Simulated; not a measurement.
Cs₃AlF₆. A set of calculations on one system.

Space group Fm-3m; not relaxed (largest force 0.8 eV/Å); the calculation finds a residual pressure of about 2 GPa at this fixed cell.

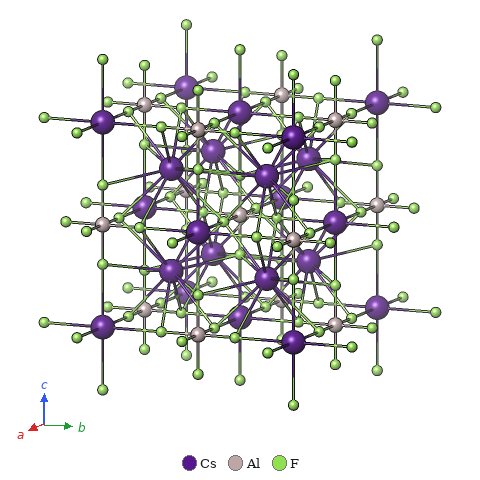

The conventional cell.

```cif
data_structure
_symmetry_space_group_name_H-M 'P 1'
_symmetry_Int_Tables_number 1
_cell_length_a 9.3232
_cell_length_b 9.3232
_cell_length_c 9.3232
_cell_angle_alpha 90.000
_cell_angle_beta 90.000
_cell_angle_gamma 90.000
_cell_volume 810.39
loop_
_atom_site_label
_atom_site_type_symbol
_atom_site_fract_x
_atom_site_fract_y
_atom_site_fract_z
_atom_site_occupancy
Cs1 Cs 0.75000 0.25000 0.25000 1
Cs2 Cs 0.25000 0.75000 0.25000 1
Cs3 Cs 0.25000 0.25000 0.75000 1
Cs4 Cs 0.75000 0.75000 0.75000 1
Cs5 Cs 0.25000 0.25000 0.25000 1
Cs6 Cs 0.75000 0.75000 0.25000 1
Cs7 Cs 0.75000 0.25000 0.75000 1
Cs8 Cs 0.25000 0.75000 0.75000 1
Cs9 Cs 0.00000 0.00000 0.00000 1
Cs10 Cs 0.50000 0.50000 0.00000 1
Cs11 Cs 0.50000 0.00000 0.50000 1
Cs12 Cs 0.00000 0.50000 0.50000 1
Al1 Al 0.50000 0.00000 0.00000 1
Al2 Al 0.00000 0.50000 0.00000 1
Al3 Al 0.00000 0.00000 0.50000 1
Al4 Al 0.50000 0.50000 0.50000 1
F1 F 0.69330 0.00000 0.00000 1
F2 F 0.19330 0.50000 0.00000 1
F3 F 0.19330 0.00000 0.50000 1
F4 F 0.69330 0.50000 0.50000 1
F5 F 0.50000 0.19330 0.00000 1
F6 F 0.00000 0.69330 0.00000 1
F7 F 0.00000 0.19330 0.50000 1
F8 F 0.50000 0.69330 0.50000 1
F9 F 0.30670 0.00000 0.00000 1
F10 F 0.80670 0.50000 0.00000 1
F11 F 0.80670 0.00000 0.50000 1
F12 F 0.30670 0.50000 0.50000 1
F13 F 0.00000 0.30670 0.00000 1
F14 F 0.50000 0.80670 0.00000 1
F15 F 0.50000 0.30670 0.50000 1
F16 F 0.00000 0.80670 0.50000 1
F17 F 0.50000 0.00000 0.19330 1
F18 F 0.00000 0.50000 0.19330 1
F19 F 0.00000 0.00000 0.69330 1
F20 F 0.50000 0.50000 0.69330 1
F21 F 0.00000 0.00000 0.30670 1
F22 F 0.50000 0.50000 0.30670 1
F23 F 0.50000 0.00000 0.80670 1
F24 F 0.00000 0.50000 0.80670 1
```

Theory: DFT PBE, scalar-relativistic, plane waves, PAW.

Core electrons are frozen (PAW), so the maps are meaningful between the atoms, not at the nuclei.

## 1. Bonding charge

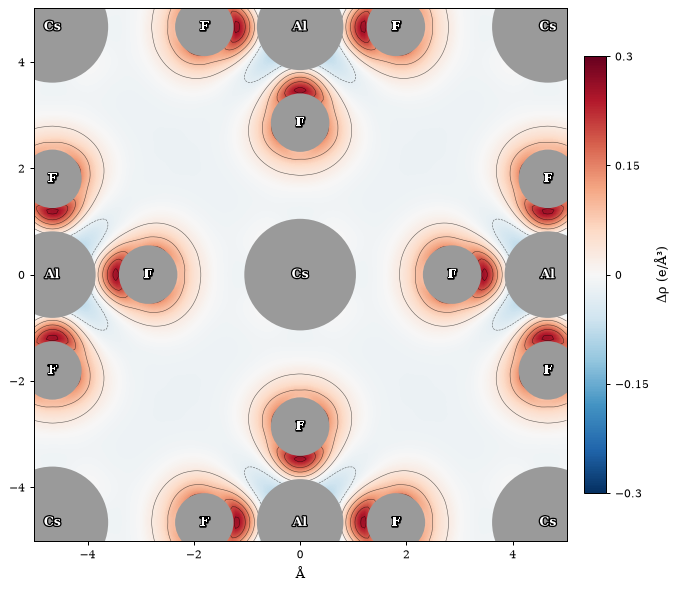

Density of the crystal less the sum of free-atom densities: a map on the (100) plane of the conventional cell, with grey discs over the atomic cores. Cores are masked to 1.0 Å (Cs), 0.8 Å (Al) and 0.6 Å (F).

Describe the bonding charge.

Answer. Al–F (1.80 Å): Δρ is +0.11 e/Å³ at the midpoint (close to a masked core, so read it with care).
- Cs–F (2.86 Å): Δρ is −0.008 e/Å³ at the midpoint, so little or no bond charge builds up halfway.
- Over the whole cell, outside the masked cores, the largest gain, 0.26 e/Å³, lies 0.6 Å from a fluorine nucleus and 1.2 Å from an aluminium one, and the largest loss lies at the edge of the masked core of Al.
- The rearranged charge, half the integral of |Δρ|, is about 0.21 e an atom.
- Bader charges: Cs +0.91, Al +2.60 and F −0.89 e.

## 2. States by energy

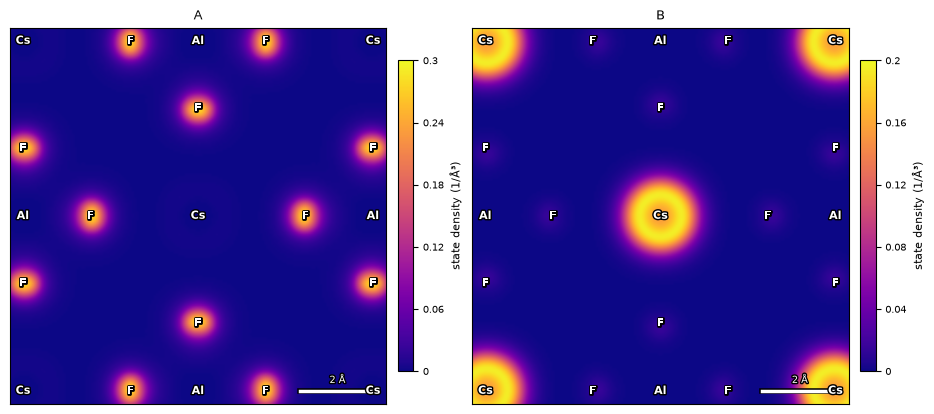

Cs₃AlF₆: densities of the states in two energy windows, on the (100) plane of the conventional cell.

Match the panels to the energy ranges (zero at the valence-band maximum): −17.86 to −17.78 eV and −2.6 to 0.0 eV.

Answer. Panel A: −2.6 to 0.0 eV, the whole upper valence band, mainly F 2p (95 %).
Panel B: −17.86 to −17.78 eV, a separate group of bands (semicore or deep states), mainly Cs 5s (90 %).
The characters are Löwdin shares on a minimal set of atomic orbitals.

## 3. Doping

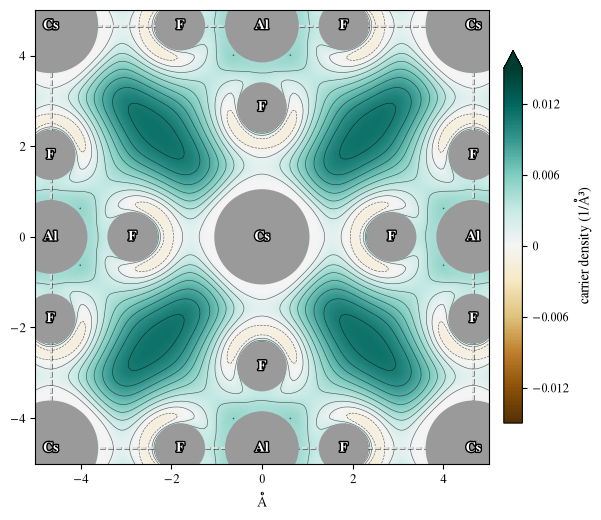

Where the extra electron sits when 0.5 electron is added to the 10-atom cell of the calculation (uniform compensating background, atoms fixed); the change of density for each carrier, counted positive where the carrier is: a map on the (010) plane of the conventional cell, with grey discs over the atomic cores. Cores are masked to 1.0 Å (Cs), 0.8 Å (Al) and 0.6 Å (F).

Where does the doped charge go?

Answer. Summed over atomic cells sized by the Bader volumes, the added electron divides as Cs about 65 %, F about 35 % and Al little; the most favoured element is Cs, which fills 50 % of the volume. Over the whole cell, outside the cores, it is densest 2.3 Å from a caesium nucleus and 2.4 Å from a fluorine one. The counter-flow of charge adds up to under 0.1 e for each carrier. These are shares of the net change, screening included; the states that take the carrier can be more concentrated.

## 4. Change of volume

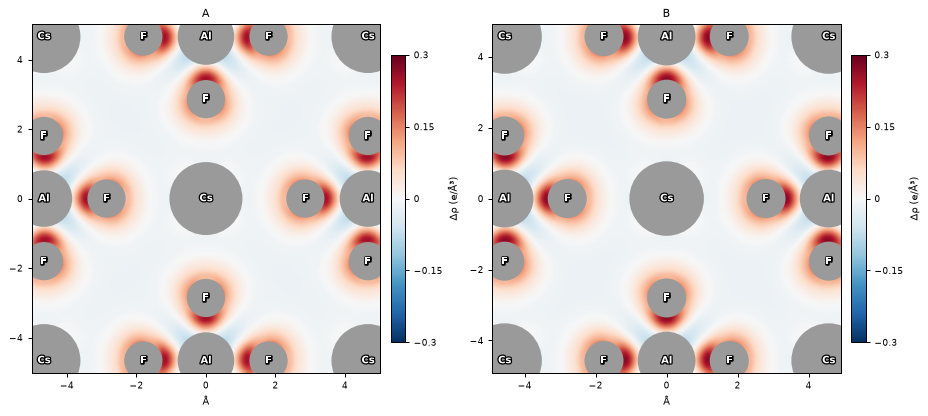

Cs₃AlF₆: deformation density on the (001) plane of the conventional cell at two volumes, with the same fractional coordinates and one colour scale. Grey discs cover the cores. Panel B has 94 % of the volume of panel A.

What changes between the database cell and the scaled one?

Answer. From A to B, Cs–F goes from 2.86 to 2.80 Å, and Δρ at its midpoint from −0.008 to −0.009 e/Å³.
- The pressure is 2.5 GPa in A and 6.2 GPa in B.
- Bader charges in A: Cs +0.91, Al +2.60 and F −0.89 e; in B: Cs +0.90, Al +2.60 and F −0.89 e.
- The rearranged charge is 0.21 e an atom in A and 0.21 e in B.
- The scaled cell isn't relaxed: forces reach 1.4 eV/Å.

## 5. Moving an atom

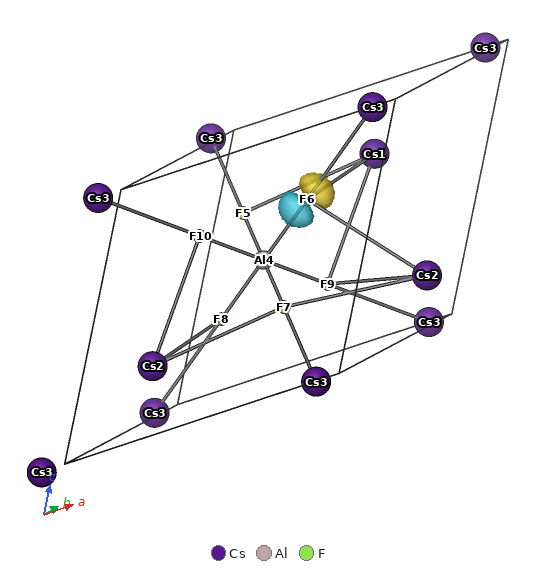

Cs₃AlF₆: one atom of the 10-atom cell (and its periodic copies) was moved a little. Density after less density before, yellow at +0.4 and cyan at −0.4 e/Å³, seen slightly off an axis; cell a = 6.59 Å, b = 6.59 Å, c = 6.59 Å, α = 60.00°, β = 60.00°, γ = 60.00°. The lobes lie largely inside the PAW sphere, where the density is a smoothed one.

Not relaxed before the move (largest force component 0.8 eV/Å).

Which atom moved, and which way?

Answer. F6 moved towards the yellow lobe, up and to the right in the picture. In the run the shift was 0.05 Å roughly along [1 0 1] in the axes of the cell drawn.

How much does the computed force on the atom change?

Answer. The force on it changes by 0.47 eV/Å along the move, against it: a stiffness of about 9.3 eV/Å² for this sublattice shift.

## 6. Putting it together

The electron favours Cs (65 % of it on 50 % of the volume), in line with the bottom of the conduction band, which is mainly Cs 6s. A carrier enters the states at the band edge, and screening then spreads part of it over the cell. The two pressures give a mean stiffness −ΔP/Δln V of about 60 GPa over this range, with the atoms held at their fractional positions.

Run times: 65 s (base cell), 13 s (state densities), 65 s (electron), 68 s (scaled cell) and 2.7 min (moved atom), on 2 threads of AMD EPYC (Zen 3) (shared host).
